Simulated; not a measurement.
**Ti₁₂Br: single-point calculation (part 2 of 2)**

Continued. System: Ti₁₂Br (slab, 13 atoms in the cell). Method: DFT PBE+D3(BJ), scalar-relativistic, plane waves, PAW, PAW set soft_1, no spin polarisation; cutoff 420 eV, 5×5×1 k-mesh, Gaussian smearing of 0.1 eV. The structure derives from an entry of the Crystallography Open Database.

Geometry of the input (Å; fractional positions):
```
5.7100  0.0000  0.0000
0.0000  5.7100  0.0000
0.0000  0.0000  20.8513
Ti 0.2500  0.2500  0.1918
Ti 0.2500  0.7500  0.1918
Ti 0.7500  0.2500  0.1918
Ti 0.7500  0.7500  0.1918
Ti 0.0000  0.0000  0.2843
Ti 0.0000  0.5000  0.2843
Ti 0.5000  0.0000  0.2843
Ti 0.5000  0.5000  0.2843
Ti 0.2500  0.2500  0.3765
Ti 0.2500  0.7500  0.3765
Ti 0.7500  0.2500  0.3765
Ti 0.7500  0.7500  0.3765
Br 0.5000  0.5000  0.5204
```

### Output, continued
```
--- Forces (eV/Å), atoms counted from 1 ---
  atom   1  Ti    -0.01143738    -0.01143738     0.01836488
  atom   2  Ti    -0.01143738     0.01143738     0.01836488
  atom   3  Ti     0.01143738    -0.01143738     0.01836488
  atom   4  Ti     0.01143738     0.01143738     0.01836488
  atom   5  Ti     0.00000000     0.00000000    -0.11680057
  atom   6  Ti    -0.00000000     0.00000000    -0.02411216
  atom   7  Ti    -0.00000000     0.00000000    -0.02411216
  atom   8  Ti     0.00000000     0.00000000    -0.06232235
  atom   9  Ti     0.10489316     0.10489316     0.54037345
  atom  10  Ti     0.10489316    -0.10489316     0.54037345
  atom  11  Ti    -0.10489316     0.10489316     0.54037345
  atom  12  Ti    -0.10489316    -0.10489316     0.54037345
  atom  13  Br    -0.00000000     0.00000000    -2.00753363
  max |Σ_I F_I| component: 7.25e-5 eV/Å
--- Band table (eV; the first three rows and the last of 6) ---
  k-point 0: bands = ["-55.6953", "-55.6354", "-55.6354", "-55.5860", "-55.5492", "-55.4871", "-55.4871", "-55.4377", "-55.1846", "-55.1504", "-55.1496", "-55.0979", "-32.1881", "-32.1744", "-32.1504", "-32.1504", "-32.1408", "-32.1149", "-32.1149", "-32.0156", "-32.0106", "-31.9726", "-31.9594", "-31.9594", "-31.9587", "-31.9187", "-31.9187", "-31.8154", "-31.7104", "-31.7104", "-31.6577", "-31.6467", "-31.5717", "-31.5717", "-31.5494", "-31.5494", "-31.5142", "-31.5137", "-31.5137", "-31.5105", "-31.3603", "-31.3202", "-31.2999", "-31.2894", "-31.2408", "-31.2408", "-31.2287", "-31.2287", "-12.7206", "-4.2412", "-2.6315", "-1.6669", "-1.3365", "-1.3063", "-1.2060", "-1.1757", "-1.0281", "-1.0281", "-0.9880", "-0.7154", "-0.7154", "-0.5440", "-0.3873", "-0.3280", "-0.3280", "-0.2549", "-0.2549", "0.4143", "0.7484", "0.8004", "0.9978", "0.9978", "1.1179", "1.1179", "1.1186", "1.1275", "1.1756", "1.7419", "1.7731", "1.8409", "1.8409", "1.8685", "1.9708", "2.0900", "2.0937", "2.1014", "2.1014", "2.1400", "2.2880", "2.2880", "2.5387"]
  k-point 1: bands = ["-55.6896", "-55.6411", "-55.6307", "-55.5907", "-55.5435", "-55.4932", "-55.4824", "-55.4424", "-55.1817", "-55.1527", "-55.1454", "-55.1025", "-32.1727", "-32.1458", "-32.1382", "-32.1364", "-32.1281", "-32.1107", "-32.0863", "-32.0105", "-31.9824", "-31.9746", "-31.9693", "-31.9627", "-31.9236", "-31.9226", "-31.9121", "-31.8246", "-31.7514", "-31.7049", "-31.6989", "-31.6570", "-31.6226", "-31.5735", "-31.5665", "-31.5362", "-31.5268", "-31.5186", "-31.4971", "-31.4902", "-31.3526", "-31.3096", "-31.3009", "-31.2868", "-31.2757", "-31.2642", "-31.2401", "-31.2284", "-12.7197", "-4.0248", "-2.4522", "-1.6895", "-1.5271", "-1.2261", "-1.1395", "-1.0596", "-1.0460", "-0.9065", "-0.8906", "-0.7452", "-0.6532", "-0.4359", "-0.3380", "-0.2641", "-0.2324", "-0.1900", "-0.1821", "0.4819", "0.6548", "0.6733", "0.8216", "0.8351", "0.9213", "0.9987", "1.1083", "1.1575", "1.2982", "1.5059", "1.6080", "1.7770", "1.8884", "1.9025", "1.9477", "2.0586", "2.1555", "2.1637", "2.1745", "2.1832", "2.3188", "2.3584", "2.5931"]
  k-point 2: bands = ["-55.6747", "-55.6561", "-55.6184", "-55.6031", "-55.5282", "-55.5090", "-55.4701", "-55.4548", "-55.1752", "-55.1588", "-55.1343", "-55.1138", "-32.1461", "-32.1273", "-32.1150", "-32.1062", "-32.1017", "-32.0641", "-32.0488", "-32.0028", "-31.9885", "-31.9843", "-31.9491", "-31.9255", "-31.9049", "-31.8658", "-31.8651", "-31.8502", "-31.8041", "-31.7974", "-31.7376", "-31.6902", "-31.6797", "-31.6718", "-31.5526", "-31.5344", "-31.5121", "-31.4903", "-31.4600", "-31.4421", "-31.3627", "-31.3510", "-31.3351", "-31.3145", "-31.2938", "-31.2793", "-31.2390", "-31.2280", "-12.7181", "-3.4181", "-2.5536", "-2.0086", "-1.5087", "-1.1534", "-0.9018", "-0.8019", "-0.7999", "-0.7673", "-0.7271", "-0.6804", "-0.4442", "-0.4072", "-0.3063", "-0.2202", "-0.1517", "0.0486", "0.1831", "0.1940", "0.3880", "0.3916", "0.4495", "0.6806", "0.7991", "1.0457", "1.1138", "1.1363", "1.2379", "1.2982", "1.3684", "1.6544", "1.9277", "2.0492", "2.1347", "2.1488", "2.2977", "2.3217", "2.3274", "2.3702", "2.4316", "2.4744", "2.4975"]
  k-point 5: bands = ["-55.6553", "-55.6379", "-55.6379", "-55.6215", "-55.5083", "-55.4904", "-55.4904", "-55.4737", "-55.1635", "-55.1459", "-55.1455", "-55.1270", "-32.0955", "-32.0839", "-32.0836", "-32.0627", "-32.0088", "-32.0029", "-31.9760", "-31.9727", "-31.9629", "-31.9203", "-31.9184", "-31.9131", "-31.8717", "-31.8670", "-31.8502", "-31.8465", "-31.8277", "-31.8213", "-31.8165", "-31.8085", "-31.7169", "-31.7081", "-31.7004", "-31.6967", "-31.4454", "-31.4413", "-31.4294", "-31.4282", "-31.3590", "-31.3540", "-31.3473", "-31.3415", "-31.3099", "-31.2948", "-31.2927", "-31.2749", "-12.7157", "-2.6732", "-1.9620", "-1.9171", "-1.5520", "-1.3875", "-1.0589", "-0.9681", "-0.7575", "-0.4980", "-0.4674", "-0.3692", "-0.2186", "-0.1029", "-0.0780", "-0.0426", "0.2659", "0.2896", "0.3601", "0.3648", "0.5216", "0.6291", "0.6292", "0.6645", "0.7806", "0.8954", "0.9206", "0.9341", "1.0338", "1.1103", "1.2060", "1.5222", "1.7690", "1.8697", "1.8856", "1.8945", "2.0185", "2.0349", "2.0480", "2.0717", "2.1440", "2.1443", "2.3446"]
```

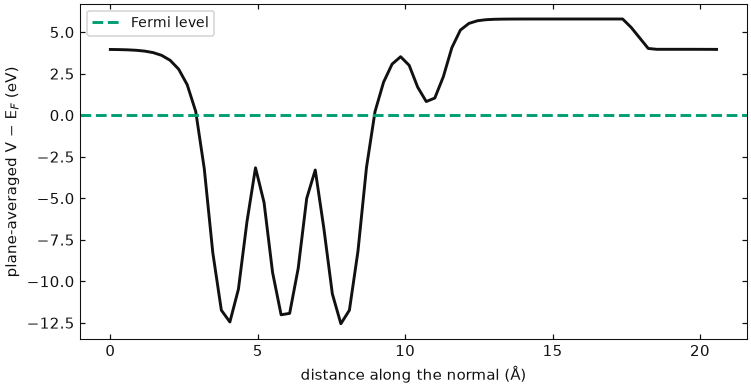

Fig. 1: Plane average of the electrostatic potential energy of an electron across the cell, from the Fermi level. The vacuum level lies 5.79 eV above the Fermi level on the upper side and 3.97 eV on the lower.

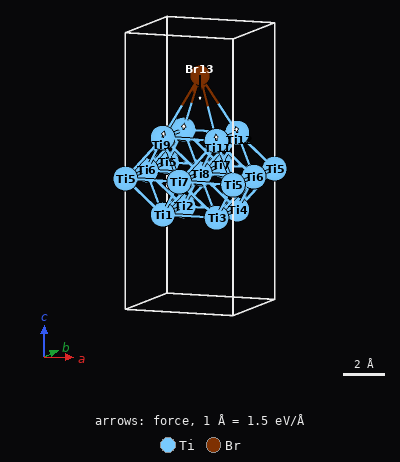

Fig. 2: Forces on the atoms as white arrows (ball-and-stick view of the cell of the calculation, with the vacuum cut short, seen slightly off an axis; atoms are numbered from 1 in the order of the input); the smallest are left out. The largest act on Br13 (2.01 eV/Å). The geometry is not a stationary point of this energy.

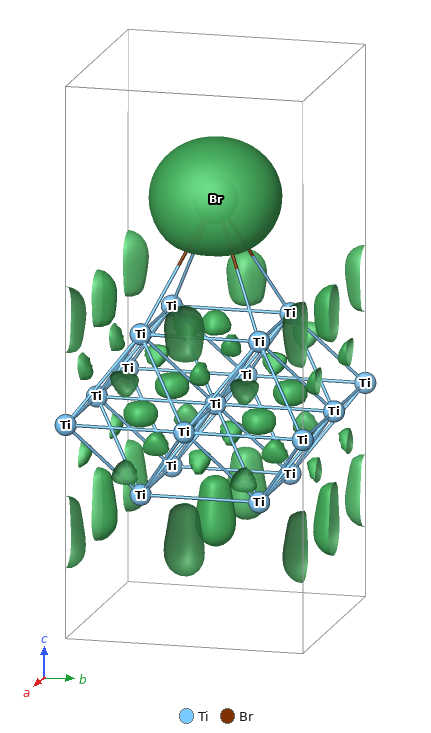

Fig. 3: Isosurface of the ELF at 0.65 (green), seen slightly off an axis. Only the valence region is drawn (cores and ρ < 0.01 e/Å³ removed). Sticks mark near contacts. Profiles from the grid: Ti–Ti (2.79 Å): the ELF is about 0.20 at the midpoint; no shared electron pair. In a PAW calculation such maps are meaningful between the atoms, not at the nuclei.

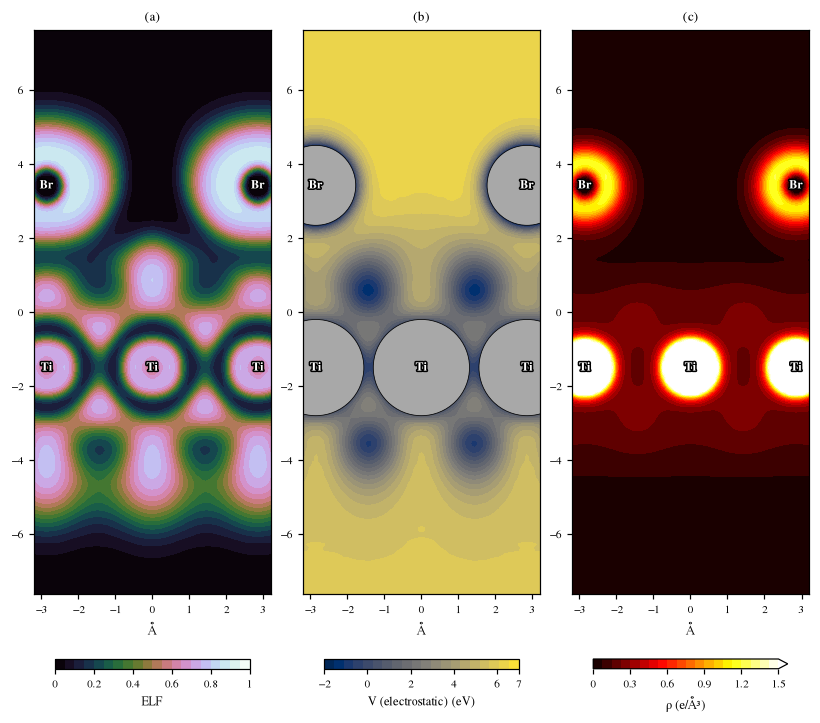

Fig. 4: (a) ELF; (b) electrostatic potential energy of an electron; (c) valence charge density (pseudo) on the (010) plane of the calculation cell, a cut from vacuum to vacuum. Grey discs, where drawn, cover atomic cores. Ti–Ti (2.85 Å): ρ is about 0.21 e/Å³ halfway; the ELF is about 0.20 at the midpoint; no shared electron pair. The density dies away to nearly zero in the vacuum. The strong features right at Ti lie inside the PAW spheres (semicore, d or f shells) and say nothing about bonding.

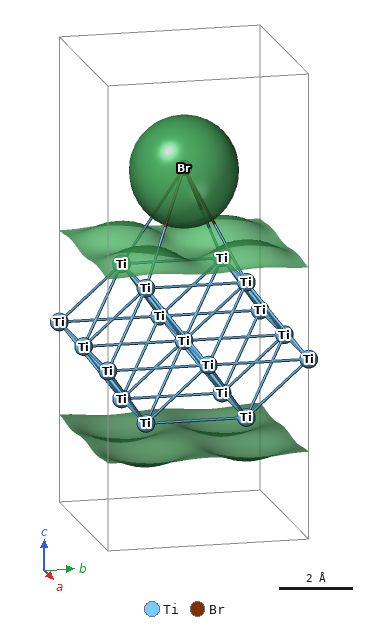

Fig. 5: Isosurface of the valence electron density at 0.1 e/Å³ (green), seen slightly off an axis. Sticks mark near contacts. At this value the density is joined into sheets; it holds about 95 % of the electrons treated as valence (semicore included). It is pinched off along the Ti–Br (3.62 Å) contacts. On the grid the lowest density along these lines, outside the cores, is 0.22 e/Å³ (Ti–Ti, 2.79 Å), 0.06 e/Å³ (Ti–Br, 3.62 Å) and 0.2 e/Å³ (Ti–Ti, 2.85 Å).

### Summary

| quantity | value |
| --- | --- |
| outcome | converged |
| electrons treated | 151 |
| free energy | −32778.6080 eV |
| work function, top face | 5.79 eV |
| work function, bottom face | 3.97 eV |
| Fermi energy | 1.142 eV |
| gap on the k-point mesh | none (metallic) |
| work function (upper face) | 5.79 eV |
| largest force (length of the vector) | 2.008 eV/Å |
| hardware | 2 threads of Intel Xeon @ 2.50GHz (Skylake/Cascade Lake), 189 GiB of memory available, shared host |
| wall time | 88 s (CPU time 2.7 min) |
| peak memory | 1.1 GiB |

### Notes

Notes on the run: the exchange-correlation potential is rough where the density is thin. The cell holds an odd number of electrons but the run has no spin polarisation.
